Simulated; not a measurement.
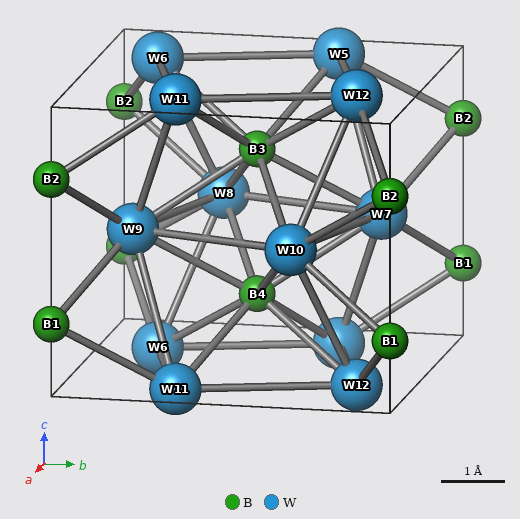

This is crystalline BW2 (set up in I4/mcm). The picture is a ball-and-stick view of the cell of the calculation, seen slightly off an axis.

Method: DFT PBEsol, scalar-relativistic, plane waves, PAW. Settings: plane-wave cutoff 420 eV; k-point mesh 6 × 6 × 8; occupations gaussian; smearing width 0.1 eV; no spin polarisation.

Now this is done to it. Uniaxial strain along c, −6.0 %, is applied. The a and b axes and the atoms are relaxed.

Question: What does the calculation give for the changed structure?

Answer: The energy rises by 58.9 meV per atom. Pressure: 0.1 GPa before, 8.5 GPa after. The principal stresses (compression positive) are 25.4 GPa along c and none across it. It is metallic before and after. The drawn cell changes as follows: a = b 5.536 → 5.654 Å (+2.1 %), c 4.751 → 4.466 Å (−6.0 %); the volume changes by −1.9 %. The largest moves relative to the cell, 0.014 Å, are those of 8 atoms (W5, W6, W7, W8 and others). W8 goes along [−1 1 0]. B stays in place. Near-neighbour distances before and after: W–W 2.686 → 2.588 Å, W–W 2.907 → 2.975 Å, W–W 2.661 → 2.689 Å, B–W 2.374 → 2.382 Å. The space group stays I4/mcm (No. 140).

Drawn alike, the variant:

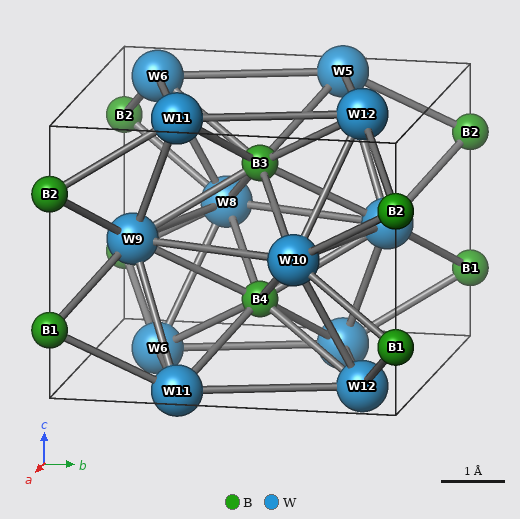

Wall times with 12 atoms in the input, where recorded: PBEsol single point, 55 s on one thread of Arm Neoverse N1; PBEsol cell relaxation, 3.5 min on one thread of Arm Neoverse V2. Launch command: `dft run input.yaml --threads 1 --pin off --max-ram 2560MiB --backend cpu --events-out ev --progress --plain --runs-dir out`. Each time covers all that its run computed. The hosts were shared with other jobs. The program was a development build.
